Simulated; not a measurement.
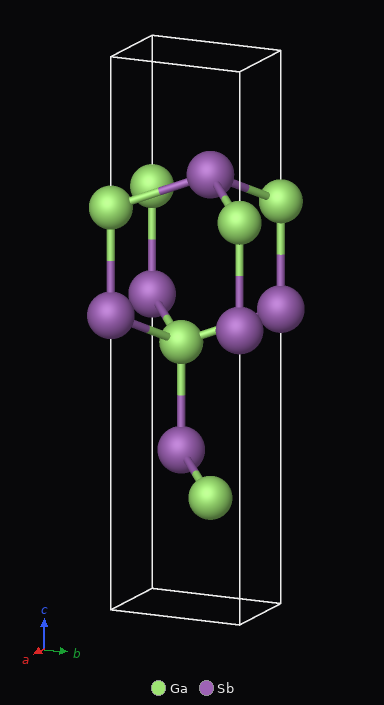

We look at a ball-and-stick model of the crystal slightly off an axis. The frame is the simulation cell; atoms at its boundary are shown with their periodic copies. Cell: a = 4.321 Å, b = 4.321 Å, c = 13.585 Å, α = 90.00°, β = 90.00°, γ = 60.00°.

Notes on the structure:

The formula is GaSb. There are 6 atoms in the cell: 3 Ga, 3 Sb. Ga takes three kinds of site: one a cell with four Sb in a tetrahedral arrangement at about 2.6 Å; one a cell with four Sb in a tetrahedral arrangement at about 2.6 Å; one a cell with three Sb in a trigonal pyramidal arrangement at about 2.6 Å. Sb takes three kinds of site: one a cell with three Ga in a trigonal pyramidal arrangement at about 2.6 Å; one a cell with four Ga in a tetrahedral arrangement at about 2.6 Å; one a cell with four Ga in a tetrahedral arrangement at about 2.6 Å. The contacts within bonding distance build GaSb layers parallel to (001).

Origin of the cell: a structure as deposited in the Crystallography Open Database. The crystal was then opened or pressed together across a cut. The program was used for an electronic-structure calculation on it.

Time and hardware: the PBEsol single point behind this (6 atoms in its input) needed 68 s of wall time on 2 threads of virtual AMD Turin (Zen 5), with a peak memory of 1.4 GiB. Launch command: `dft run input.yaml --threads 2 --pin off --max-ram 5120MiB --backend cpu --events-out ev --progress --plain --runs-dir out`. The host was shared, and the program was a development build.
